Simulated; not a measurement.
**Run report: Ge, geometry relaxation (part 1 of 3)**

Ge (slab, 9 atoms in the cell), computed with DFT PBEsol, scalar-relativistic, plane waves, PAW, no spin polarisation.

The structure derives from an entry of the Crystallography Open Database. The input holds or restrains some coordinates. It belongs to a series of runs on one base structure; here: Ge put at a hollow Ge-Ge-Ge site. Figures and captions count atoms from 1; the log counts them from 0 in places.

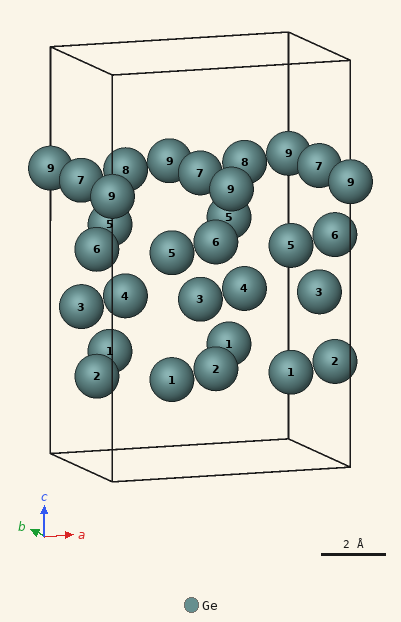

Figure 1. The structure as given in the input (spheres-only view of the 2 × 1 repeat of the cell, with the vacuum cut short, seen slightly off an axis; atoms are numbered from 1 in the order of the input). An atom can appear more than once, as a periodic image.

**Key numbers**

```csv
quantity,value
outcome,converged under the restraints of the input
electrons treated,126
free energy,−38277.6438 eV
"work function, top face",4.14 eV
"work function, bottom face",4.75 eV
Fermi energy,0.064 eV
gap on the k-point mesh,none (metallic)
final volume,569.93 Å³
work function (upper face),4.14 eV
"largest force (length of the vector) at the end, held atoms and coordinates included",0.162 eV/Å
hardware,"2 threads of Arm Neoverse V2, 24 GiB of memory available, shared host"
wall time,3.5 min (CPU time 6.8 min)
peak memory,1 GiB
```

**The input**
```yaml
crystal:
  lattice:
    - [4.0133694117, 0.0, 0.0]
    - [0.0, 5.6757614529, 0.0]
    - [0.0, 0.0, 25.0200541176]
  atoms:
    - { symbol: Ge, position: [0.5, 0.0, 0.3397274826] }
    - { symbol: Ge, position: [0.0, 0.25, 0.3397274826] }
    - { symbol: Ge, position: [0.0, 0.5, 0.4199305348] }
    - { symbol: Ge, position: [0.5, 0.75, 0.4199305348] }
    - { symbol: Ge, position: [0.5, -0.0011780447, 0.5024610395] }
    - { symbol: Ge, position: [0.0, 0.2511780447, 0.5024610395] }
    - { symbol: Ge, position: [0.0, 0.5027853503, 0.5819181567] }
    - { symbol: Ge, position: [0.5, 0.7472146497, 0.5819181567] }
    - { symbol: Ge, position: [0.0, -0.0009284501, 0.5795200803] }
basis:
  ecutwfc: 420
kpoints:
  mp_grid: { grid: [7, 5, 1] }
hamiltonian:
  xc: pbesol
scf:
  occupations: { method: gaussian, width: 0.1 }
output:
  forces: true
  eigenvalues: true
  write_density: true
  write_potential: true
  elf: true
  volumetric_format: npy
relax:
  adjacent_minimum: "off"
  f_tol: 0.03
  max_steps: 70
  constraints: [{ sites: [0, 1, 2, 3] }]
efield:
  axis: 3
  dipole_correction: true
  ramp_width: 0.04
```

Launched with:
```bash
dft run input.yaml --threads 2 --pin off --max-ram 5120MiB --backend cpu --events-out ev --progress --plain --runs-dir out
```

**What the program printed**
```
Engine: dft, aarch64-unknown-linux-gnu
Pseudopotentials: kind: paw
Pseudopotential: Ge, paw, valence charge 14, recommended cutoff 420 eV (normal), Ge.paw
Functional definition: PBEsol
  exchange = pbesol_x
  correlation = pbesol_c
Crystal: 9 atoms, lattice volume = 569.930 Å³
Basis set: ecut = 420 eV, 11205 PW (Γ), exchange–correlation on 54×80×360 points (8 copies of the dense FFT grid, shifted against one another)
Bands: 76, of which v1, the nominal top of the filled ones, is band 63 counted from 1 (62 counted from 0)
Symmetry: 2 space group operations
Space group: Pm (ITA 6), of the structure as read, at distance tolerance 8.3e-5 Å
k-points: 12 of 35 (time reversal used)
Non-local potential: Ge, projectors of the file, l = 0: 2, l = 1: 2, l = 2: 3, l = 3: 1
PAW form: soft (Blöchl's): semilocal exchange-correlation on the pseudo side does not see the compensation charge
PAW frozen core: Ge, regenerated for the run's functional, and the local potential with it (the file was generated under x = pbe(κ = 0.804, μ = 0.2195149727645171), c = pbe(β = 0.06672455060314922))
PAW one-centre angular grid: Ge, 590 points (default); XC on 64 Gauss nodes
Initial density: superposition of atomic densities (neutral atoms: chi_scale 0, normalization atom), corrected by the library's trained network
Initial wavefunctions: pseudopotential atomic-orbital guess
Functional: x = pbesol(κ = 0.804, μ = 0.12345679012345678), c = pbesol(β = 0.046)
SCF iter   1: F=—  HF=-38276.676977 eV  |F-HF|=—  |Δ(HF+E_count)|=         —  Δρ=2.06e-3  dr2=1.35e-1  ethr=1.77e-3  p=0.048 e·Å  D=1.53e-2 V/Å  ΔV_dip=-0.38 eV  dr2_dipole=3.92e-2  V_vac-E_F(+/−)=4.37/4.75 eV  ⟨swp⟩=7.2  Hψ=3454  notcnv=0  defer=10
efield: sawtooth ramp at fractional position 0.9408 (placed from the atoms, in the widest stretch of the axis that holds none; the zero of the levels goes with the place), width 0.0400; the density the first Hamiltonian is built on has a dipole p = 0.048 e·Å; the dipole correction subtracts the counter field D = 1.53e-2 V/Å, which shifts the + side's vacuum level by -0.38 eV against the − side's; the planar-averaged density in the ramp window peaks in size at 6.5e-6 e/Å³
preconditioner: auto → LDOS  [insulator: Δε(μ)=0.118 eV  Ē_g=22.084 eV  σ=0.100 eV  W_gap=0.55  n_scr=96 (ndim 8)  ℏωp=17.5 eV  f_vac=0.620  D(μ)=5.55/eV (n_scr^D=20)  ε∞_Penn≈1.6  β→1.0]
SCF iter   2: F=—  HF=-38276.663610 eV  |F-HF|=—  |Δ(HF+E_count)|=   1.34e-2  Δρ=8.93e-4  dr2=6.98e-3  ethr=1.07e-4  p=0.041 e·Å  D=1.29e-2 V/Å  ΔV_dip=-0.32 eV  dr2_dipole=2.17e-5  V_vac-E_F(+/−)=4.47/4.79 eV  ⟨swp⟩=2.1  Hψ=1347  notcnv=0  defer=62
SCF iter   3: F=—  HF=-38276.662720 eV  |F-HF|=—  |Δ(HF+E_count)|=   8.90e-4  Δρ=4.02e-4  dr2=2.88e-3  ethr=5.54e-6  p=0.041 e·Å  D=1.30e-2 V/Å  ΔV_dip=-0.33 eV  dr2_dipole=5.66e-4  V_vac-E_F(+/−)=4.47/4.79 eV  ⟨swp⟩=2.0  Hψ=1603  notcnv=0  defer=62
SCF iter   4: F=—  HF=-38276.662262 eV  |F-HF|=—  |Δ(HF+E_count)|=   4.57e-4  Δρ=1.48e-4  dr2=6.09e-4  ethr=2.29e-6  p=0.042 e·Å  D=1.33e-2 V/Å  ΔV_dip=-0.33 eV  dr2_dipole=1.81e-4  V_vac-E_F(+/−)=4.46/4.79 eV  ⟨swp⟩=2.0  Hψ=1369  notcnv=0  defer=62
SCF iter   5: F=—  HF=-38276.662219 eV  |F-HF|=—  |Δ(HF+E_count)|=   4.28e-5  Δρ=3.65e-5  dr2=5.15e-5  ethr=4.83e-7  p=0.042 e·Å  D=1.33e-2 V/Å  ΔV_dip=-0.33 eV  dr2_dipole=1.61e-5  V_vac-E_F(+/−)=4.46/4.80 eV  ⟨swp⟩=2.0  Hψ=953  notcnv=0  defer=62
SCF iter   6: F=-38276.662219 eV  HF=-38276.662221 eV  |F-HF|=1.47e-6  |Δ(HF+E_count)|=   1.16e-6  Δρ=1.29e-5  dr2=2.92e-6  ethr=1.79e-8  p=0.042 e·Å  D=1.34e-2 V/Å  ΔV_dip=-0.34 eV  dr2_dipole=4.33e-7  V_vac-E_F(+/−)=4.46/4.80 eV  ⟨swp⟩=21.1  Hψ=9677  notcnv=0
SCF 1 converged in 6 iterations: F = -38276.662219 eV  dr2 = 2.92e-6
  greatest PAW one-centre occupation: 0.998 electrons in one spin orbital (limit 2), on the Ge atom at site 8 (counted from 0), in its partial waves of l = 2
relax step   1: F+E_penalty+E_count = -38276.66221916 eV  Δ(F+E_penalty+E_count) = +0.000e0 eV  max|allowed force component| = 2.127e0 eV/Å  Δτ_max = 0.0000 Å  (6 SCF iters, dr2 threshold 2.25e-5 eV, accepted)
Initial density: handed on by an earlier stage of this run
Initial wavefunctions: those handed on with the density
iter 1 solved again at ethr=4.80e-5 eV; its pass at ethr=3.10e-3 eV (dr2=6.05e-2 eV) is discarded
SCF iter   1: F=—  HF=-38277.297716 eV  |F-HF|=—  |Δ(HF+E_count)|=         —  Δρ=2.99e-3  dr2=5.47e-2  ethr=4.80e-5  p=0.042 e·Å  D=1.34e-2 V/Å  ΔV_dip=-0.34 eV  dr2_dipole=4.02e-7  V_vac-E_F(+/−)=4.46/4.80 eV  ⟨swp⟩=2.0  Hψ=3016  notcnv=0  defer=55
efield: sawtooth ramp at fractional position 0.9408 (handed on by an earlier solve), width 0.0400; the density the first Hamiltonian is built on has a dipole p = 0.042 e·Å; the dipole correction subtracts the counter field D = 1.34e-2 V/Å, which shifts the + side's vacuum level by -0.34 eV against the − side's; the planar-averaged density in the ramp window peaks in size at 1.3e-5 e/Å³
preconditioner: auto → LDOS  [metal: Δε(μ)=0.056 eV  Ē_g=22.046 eV  σ=0.100 eV  W_gap=0.31  n_scr=96 (ndim 8)  ℏωp=17.5 eV  f_vac=0.614  D(μ)=4.98/eV (n_scr^D=20)  β→1.0]
SCF iter   2: F=—  HF=-38277.295162 eV  |F-HF|=—  |Δ(HF+E_count)|=   2.55e-3  Δρ=1.42e-3  dr2=3.18e-2  ethr=4.34e-5  p=0.047 e·Å  D=1.50e-2 V/Å  ΔV_dip=-0.37 eV  dr2_dipole=4.94e-5  V_vac-E_F(+/−)=4.43/4.80 eV  ⟨swp⟩=2.3  Hψ=1639  notcnv=0  defer=55
SCF iter   3: F=—  HF=-38277.287781 eV  |F-HF|=—  |Δ(HF+E_count)|=   7.38e-3  Δρ=3.87e-4  dr2=2.29e-3  ethr=2.52e-5  p=0.052 e·Å  D=1.66e-2 V/Å  ΔV_dip=-0.42 eV  dr2_dipole=1.56e-4  V_vac-E_F(+/−)=4.38/4.80 eV  ⟨swp⟩=2.0  Hψ=1647  notcnv=0  defer=56
SCF iter   4: F=—  HF=-38277.287357 eV  |F-HF|=—  |Δ(HF+E_count)|=   4.24e-4  Δρ=9.63e-5  dr2=2.07e-4  ethr=1.81e-6  p=0.052 e·Å  D=1.64e-2 V/Å  ΔV_dip=-0.41 eV  dr2_dipole=2.92e-5  V_vac-E_F(+/−)=4.39/4.80 eV  ⟨swp⟩=2.1  Hψ=1093  notcnv=0  defer=73
SCF iter   5: F=-38277.287296 eV  HF=-38277.287356 eV  |F-HF|=6.09e-5  |Δ(HF+E_count)|=   4.28e-7  Δρ=4.58e-5  dr2=5.29e-5  ethr=7.94e-8  p=0.052 e·Å  D=1.66e-2 V/Å  ΔV_dip=-0.41 eV  dr2_dipole=1.43e-5  V_vac-E_F(+/−)=4.38/4.80 eV  ⟨swp⟩=19.4  Hψ=9416  notcnv=0
SCF 2 converged in 5 iterations: F = -38277.287296 eV  dr2 = 5.29e-5
relax step   2: F+E_penalty+E_count = -38277.28729560 eV  Δ(F+E_penalty+E_count) = -6.251e-1 eV  max|allowed force component| = 1.201e0 eV/Å  Δτ_max = 0.1928 Å  (5 SCF iters, dr2 threshold 1.00e-4 eV, accepted)
SCF iter   1: F=—  HF=-38277.534620 eV  |F-HF|=—  |Δ(HF+E_count)|=         —  Δρ=2.41e-3  dr2=4.89e-2  ethr=3.49e-4  p=0.052 e·Å  D=1.66e-2 V/Å  ΔV_dip=-0.41 eV  dr2_dipole=6.63e-3  V_vac-E_F(+/−)=4.36/4.77 eV  ⟨swp⟩=4.6  Hψ=2488  notcnv=0  defer=51
efield: sawtooth ramp at fractional position 0.9408 (handed on by an earlier solve), width 0.0400; the density the first Hamiltonian is built on has a dipole p = 0.052 e·Å; the dipole correction subtracts the counter field D = 1.66e-2 V/Å, which shifts the + side's vacuum level by -0.41 eV against the − side's; the planar-averaged density in the ramp window peaks in size at 7.5e-7 e/Å³
preconditioner: auto → LDOS  [metal: Δε(μ)=0.065 eV  Ē_g=21.996 eV  σ=0.100 eV  W_gap=0.35  n_scr=96 (ndim 8)  ℏωp=17.5 eV  f_vac=0.610  D(μ)=5.12/eV (n_scr^D=20)  β→1.0]
SCF iter   2: F=—  HF=-38277.531583 eV  |F-HF|=—  |Δ(HF+E_count)|=   3.04e-3  Δρ=9.22e-4  dr2=1.55e-2  ethr=3.88e-5  p=0.063 e·Å  D=2.01e-2 V/Å  ΔV_dip=-0.50 eV  dr2_dipole=7.60e-4  V_vac-E_F(+/−)=4.28/4.78 eV  ⟨swp⟩=2.0  Hψ=1319  notcnv=0  defer=68
SCF iter   3: F=—  HF=-38277.529089 eV  |F-HF|=—  |Δ(HF+E_count)|=   2.49e-3  Δρ=3.56e-4  dr2=1.95e-3  ethr=1.23e-5  p=0.067 e·Å  D=2.12e-2 V/Å  ΔV_dip=-0.53 eV  dr2_dipole=1.07e-4  V_vac-E_F(+/−)=4.25/4.78 eV  ⟨swp⟩=2.0  Hψ=1597  notcnv=0  defer=68
SCF iter   4: F=—  HF=-38277.528643 eV  |F-HF|=—  |Δ(HF+E_count)|=   4.47e-4  Δρ=9.15e-5  dr2=2.32e-4  ethr=1.55e-6  p=0.066 e·Å  D=2.08e-2 V/Å  ΔV_dip=-0.52 eV  dr2_dipole=4.07e-5  V_vac-E_F(+/−)=4.25/4.78 eV  ⟨swp⟩=2.7  Hψ=1570  notcnv=0  defer=68
SCF iter   5: F=-38277.528584 eV  HF=-38277.528646 eV  |F-HF|=6.23e-5  |Δ(HF+E_count)|=   3.19e-6  Δρ=4.69e-5  dr2=5.49e-5  ethr=7.15e-8  p=0.066 e·Å  D=2.10e-2 V/Å  ΔV_dip=-0.52 eV  dr2_dipole=1.62e-5  V_vac-E_F(+/−)=4.25/4.77 eV  ⟨swp⟩=19.5  Hψ=9218  notcnv=0
SCF 3 converged in 5 iterations: F = -38277.528584 eV  dr2 = 5.49e-5
relax step   3: F+E_penalty+E_count = -38277.52858352 eV  Δ(F+E_penalty+E_count) = -2.413e-1 eV  max|allowed force component| = 5.531e-1 eV/Å  Δτ_max = 0.1949 Å  (5 SCF iters, dr2 threshold 9.01e-5 eV, accepted)
SCF iter   1: F=—  HF=-38277.614375 eV  |F-HF|=—  |Δ(HF+E_count)|=         —  Δρ=2.14e-3  dr2=2.63e-2  ethr=3.67e-4  p=0.066 e·Å  D=2.09e-2 V/Å  ΔV_dip=-0.52 eV  dr2_dipole=8.35e-6  V_vac-E_F(+/−)=4.25/4.78 eV  ⟨swp⟩=4.1  Hψ=1831  notcnv=0  defer=52
efield: sawtooth ramp at fractional position 0.9408 (handed on by an earlier solve), width 0.0400; the density the first Hamiltonian is built on has a dipole p = 0.066 e·Å; the dipole correction subtracts the counter field D = 2.09e-2 V/Å, which shifts the + side's vacuum level by -0.52 eV against the − side's; the planar-averaged density in the ramp window peaks in size at 1.2e-5 e/Å³
preconditioner: auto → LDOS  [metal: Δε(μ)=0.060 eV  Ē_g=21.940 eV  σ=0.100 eV  W_gap=0.31  n_scr=96 (ndim 8)  ℏωp=17.5 eV  f_vac=0.606  D(μ)=4.48/eV (n_scr^D=14)  β→1.0]
SCF iter   2: F=—  HF=-38277.613958 eV  |F-HF|=—  |Δ(HF+E_count)|=   4.17e-4  Δρ=9.38e-4  dr2=1.72e-2  ethr=2.09e-5  p=0.065 e·Å  D=2.06e-2 V/Å  ΔV_dip=-0.52 eV  dr2_dipole=9.22e-6  V_vac-E_F(+/−)=4.25/4.77 eV  ⟨swp⟩=2.0  Hψ=1871  notcnv=0  defer=70
SCF iter   3: F=—  HF=-38277.610757 eV  |F-HF|=—  |Δ(HF+E_count)|=   3.20e-3  Δρ=2.60e-4  dr2=1.24e-3  ethr=1.37e-5  p=0.072 e·Å  D=2.29e-2 V/Å  ΔV_dip=-0.57 eV  dr2_dipole=2.72e-4  V_vac-E_F(+/−)=4.19/4.77 eV  ⟨swp⟩=2.0  Hψ=1618  notcnv=0  defer=70
SCF iter   4: F=—  HF=-38277.610586 eV  |F-HF|=—  |Δ(HF+E_count)|=   1.72e-4  Δρ=5.32e-5  dr2=6.48e-5  ethr=9.86e-7  p=0.071 e·Å  D=2.26e-2 V/Å  ΔV_dip=-0.57 eV  dr2_dipole=1.94e-5  V_vac-E_F(+/−)=4.20/4.76 eV  ⟨swp⟩=2.3  Hψ=1020  notcnv=0  defer=70
SCF iter   5: F=-38277.610587 eV  HF=-38277.610595 eV  |F-HF|=7.89e-6  |Δ(HF+E_count)|=   9.11e-6  Δρ=2.81e-5  dr2=8.96e-6  ethr=5.15e-8  p=0.071 e·Å  D=2.27e-2 V/Å  ΔV_dip=-0.57 eV  dr2_dipole=6.65e-8  V_vac-E_F(+/−)=4.19/4.76 eV  ⟨swp⟩=20.8  Hψ=10130  notcnv=0
SCF 4 converged in 5 iterations: F = -38277.610587 eV  dr2 = 8.96e-6
relax step   4: F+E_penalty+E_count = -38277.61058683 eV  Δ(F+E_penalty+E_count) = -8.200e-2 eV  max|allowed force component| = 1.656e-1 eV/Å  Δτ_max = 0.1948 Å  (5 SCF iters, dr2 threshold 6.49e-5 eV, accepted)
```
